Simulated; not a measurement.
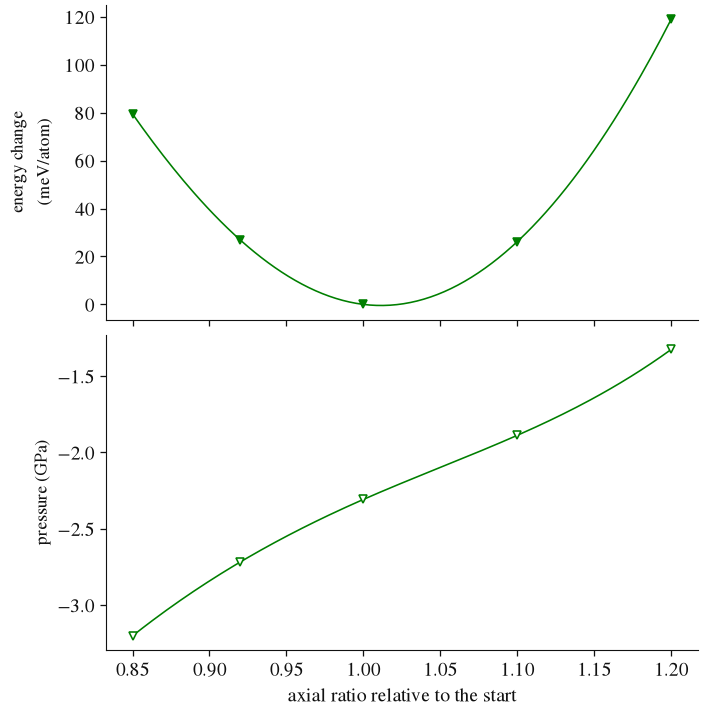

The picture above shows the energy change and pressure against relative axial ratio for SnSeS, space group P3m1 (No. 156).

Starting cell:
```xyz
3
Lattice="3.7602 0.0000 0.0000 -1.8801 3.2564 0.0000 0.0000 0.0000 6.3640" Properties=species:S:1:pos:R:3 pbc="T T T"
Sn    0.0000    2.1710    0.0487
Se    0.0000    0.0000    4.8221
S     1.8801    1.0855    1.4933
```

Computed with an electronic-structure code: deformation of a crystal at fixed volume, lengths along the axis scaled against those across it, fractional coordinates fixed, by plane-wave density functional theory with PAW datasets, free energies less that of the undisturbed cell, pressure positive in compression; scalar-relativistic. Level: LDA, no spin polarisation.

wave cutoff 420 eV; k mesh 9×9×6; occupations Gaussian; smearing width 0.05 eV; k shift (0, 0, 0) (mesh steps); start as given; path axial; axis direction (0, 0, 1) (Cartesian unit vector).

**Where is the energy change lowest, and are there other minima?**

The lowest computed point is at relative axial ratio 1.00 (0 meV/atom), and no other minimum shows.

**How does the pressure vary with relative axial ratio?**

It rises from −3.202 GPa at relative axial ratio 0.85 to −1.325 GPa at 1.20.

Keep in mind: gap closes along the scan on a mesh chosen for the insulator; odd k mesh can miss points on the zone edge; reference crystal is not relaxed; the atomic fractions, and in a volume scan the shape, are frozen while scaling, which makes layered, chain and framework solids too stiff.

The computed values:

| axial ratio relative to the start | energy change (meV/atom) | pressure (GPa) |
| --- | --- | --- |
| 0.85 | 79 | −3.202 |
| 0.92 | 27 | −2.718 |
| 1.00 | 0 | −2.308 |
| 1.10 | 26 | −1.888 |
| 1.20 | 119 | −1.325 |

Cost: 5 of the runs behind this (LDA single point; inputs of 3 atoms) needed 8.5 to 9.7 s of wall time each (median 9.1 s), on one thread (processor not recorded). The program was a development build.
